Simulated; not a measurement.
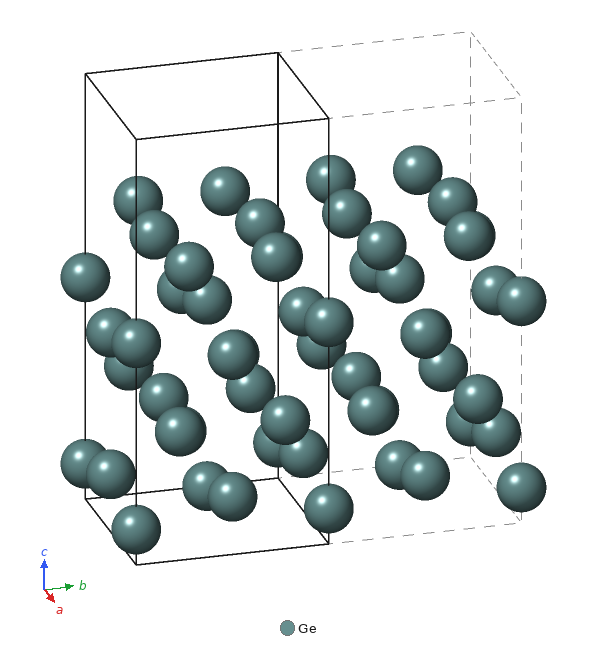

The image is a spheres-only drawing of a crystal, viewed from a general direction. A 1×2×1 array of cells is drawn; the conventional unit cell has the solid edges. Cell: a = 5.198 Å, b = 5.723 Å, c = 13.103 Å, α = 90.00°, β = 90.00°, γ = 90.00°.

Write a short crystallographic description.

The element is germanium. The atoms follow space group Cmm2 (No. 35); the Bravais lattice is base-centred orthorhombic. The cell holds 16 atoms.

Origin of the cell: a structure listed in the Materials Project. The crystal was then opened or pressed together across a cut. It went into a calculation with the program.

At this level of theory the run's own cell isn't at rest (forces up to 0.6 eV/Å), so its distances can differ from those at equilibrium, the more so the softer the solid.

Time and hardware: the r2SCAN single point behind this (8 atoms in its input) took 98 s of wall time on 2 threads of Intel Xeon Platinum 8375C (Ice Lake), with a peak memory of 1.8 GiB. The host was shared with other jobs. The program was a development build.
